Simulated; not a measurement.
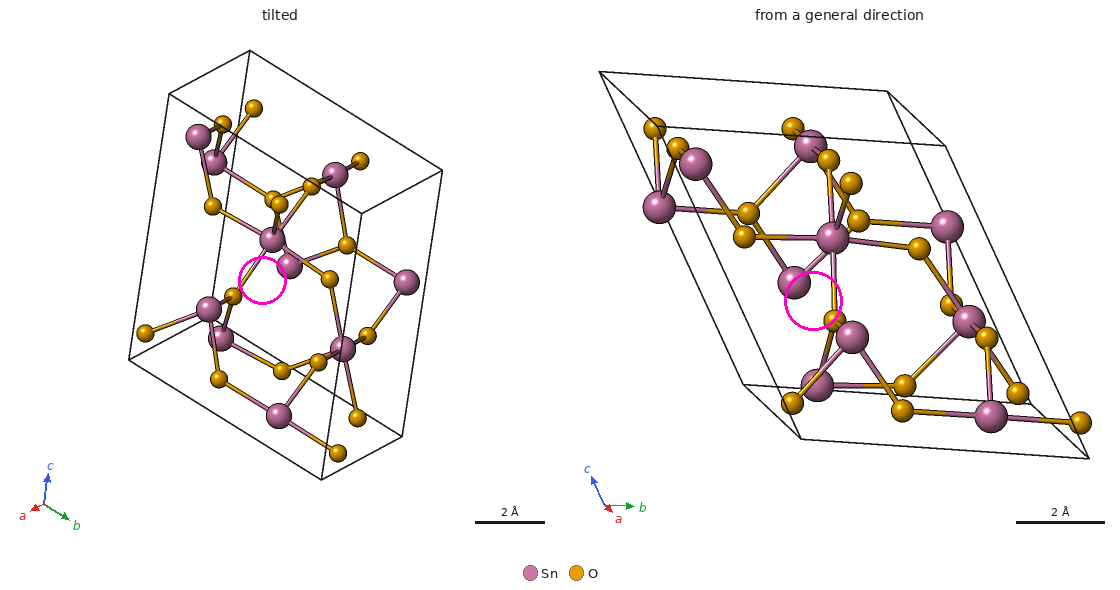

Ball-and-stick drawing of the structure, looking slightly off an axis and from a general direction. The wireframe shows the supercell. The host is SnO₂, in a cell of 24 sites, and the cell carries a charge of +1. A ring marks the defect's site.

**Which defect is modelled here, and what are its neighbours?**

An oxygen vacancy. Around the empty site lie three Sn and one O at about 2.2 to 2.5 Å.

The calculation used an electronic-structure code, DFT PBEsol, scalar-relativistic, plane waves, PAW, with a basis cut at 420 eV, Brillouin-zone sampling on a 3×3×3 mesh, Gaussian smearing of 0.02 eV, collinear spins.

**Does a spin moment come with the defect?**

Yes, a net moment of 0.2 μB per cell in this solution, though bands are partly filled on the k-mesh, so it needn't be a moment of the defect.

The atoms were relaxed in the host's cell with DFT PBEsol, scalar-relativistic, plane waves, PAW.

Time and hardware: the PBEsol relaxation behind this (23 atoms in its input) took 3.4 min on 8 threads of Arm Neoverse V1, with a peak memory of 2 GiB. The machine was shared, and the program was a development build.
